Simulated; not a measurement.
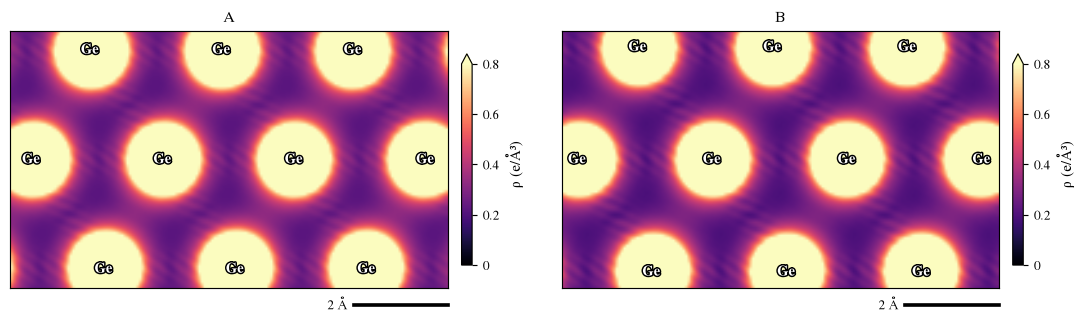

Ge. The valence charge density (pseudo) of two cells that differ in size and shape, on the (001) plane of each (indices in the axes of the calculation cell), at one length scale and on one colour scale; one has 17.3 and the other 18.2 Å³ an atom.

Space group Cmmm; a cell that goes back to a database of computed crystals (as listed there, or changed since), not necessarily the ambient phase.

Computed with an electronic-structure code, DFT PBEsol, scalar-relativistic, plane waves, PAW.

The density is the valence pseudo-density of a PAW calculation; it isn't the true density close to the nuclei.

The larger cell:

```yaml
crystal:
  lattice:
    - [1.36222, -2.53550, 0.00000]
    - [1.36222, 2.53550, 0.00000]
    - [0.00000, 0.00000, 2.63078]
  atoms:
    - { symbol: Ge, position: [0.50000, 0.50000, 0.00000] }
```

The smaller cell: a = 2.804 Å, b = 2.804 Å, c = 2.631 Å, α = 90.00°, β = 90.00°, γ = 123.51°.

> Which is the denser cell? Describe the effect of the change.

Panel A is the smaller cell, by 5 % in volume. From the larger cell to the smaller, one Ge–Ge contact goes from 2.72 to 2.65 Å, and the density at its midpoint from 0.29 to 0.33 e/Å³; the pressure goes from 1.2 to 6 GPa.

Of two timed runs behind this (PBEsol single point), the shorter took 19 s of wall time and the longer 20 s, on one thread of Arm Neoverse V1. Launch command: `dft run input.yaml --threads 1 --pin off --max-ram 2560MiB --backend cpu --events-out ev --progress --plain --runs-dir out`. The hosts were shared with other jobs. The program was a development build.
